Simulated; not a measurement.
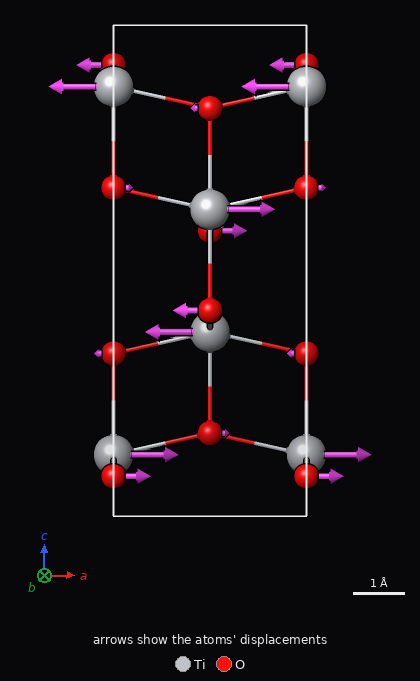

The lowest optical mode of solid TiO2, space group I4₁/amd (No. 141), at the zone centre. The pink arrows are the displacements of the atoms (eigenvector over the root of the mass), of arbitrary overall length and sign. The picture is a ball-and-stick view of the conventional cell (2 times the calculation's cell), seen along the b axis. Lengths and directions refer to the drawn axes.

The calculation used an electronic-structure code, DFT r2SCAN+U, scalar-relativistic, plane waves, PAW. (plane-wave cutoff 500 eV; k-point mesh 6 × 6 × 6; occupations gaussian; smearing width 0.05 eV; U Ti 4.0 eV; no spin polarisation)

Frequencies are those without the non-analytic (LO–TO) term.

Is the structure stable against all modes at this point?

Answer. Yes: this softest mode has a real frequency, and so have all others here. That speaks for this wave vector alone: the rest of the zone wasn't checked in this run. This is the E_g mode (doubly degenerate; one member of the set is drawn) at 172 cm⁻¹, the lowest optical level, Raman-active by symmetry. All motion is along a; atoms of one kind move against one another, with no net shift of any sublattice; the kinetic energy is shared as Ti 89 %, O 11 %.

Cost: the r2SCAN+U phonon run behind this took 5.7 min on 2 threads of Arm Neoverse V2, with a peak memory of 1.2 GiB. Launch command: `dft run input.yaml --threads 2 --pin off --max-ram 5120MiB --backend cpu --events-out ev --progress --plain --runs-dir out`. The host was shared with other jobs. The program was a development build.
